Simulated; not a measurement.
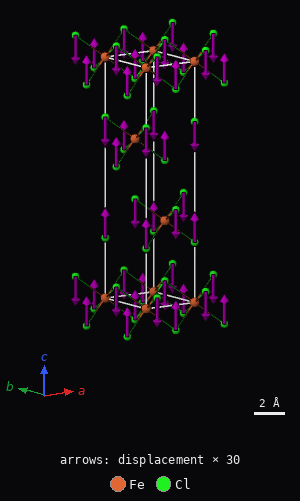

This is a relaxation of a crystal of FeCl2 (set up in R-3m) (coarse preliminary run). The starting structure is drawn; purple arrows show the displacements (the part carried along by the change of the cell is left out), magnified 30 times.

A ball-and-stick model of the conventional cell (3 times the calculation's cell), seen from a free direction. Lengths and directions refer to the drawn axes.

All numbers below come from an electronic-structure code, DFT PBE+D3(BJ), scalar-relativistic, plane waves, PAW. Settings: plane-wave cutoff 420 eV; k-point mesh 6 × 6 × 6; occupations gaussian; smearing width 0.1 eV; collinear spin; cell and atoms relaxed; force threshold 0.05 eV/Å; at most 70 steps.

Q: What did the optimiser do to the structure, and how much energy did it gain?

A: After 2 accepted moves (3 points after the start) the energy has fallen by 0.102 eV per cell of the calculation. Largest force component: 0.74 eV/Å at the start, 0.035 eV/Å at the end. The pressure goes from −4.65 to −0.19 GPa. At 1 point the geometry stayed and the basis and grid were re-selected for the new cell (energy shift of 0.5 meV per cell of the calculation at most each time). The largest moves relative to the cell, 0.075 Å, are those of Cl atoms. Fe stays in place. Cell: a = b 3.579 → 3.498 Å (−2.3 %), c 17.536 → 17.621 Å (+0.5 %). Volume −4.0 %. Among the contacts that change: Cl–Fe 2.531 → 2.453 Å. The space group stays R-3m (No. 166). The run took 4.2 s on 2 threads of AMD EPYC 9R45 96-Core Processor (Zen 5) (shared host), peak memory 0.46 GiB.
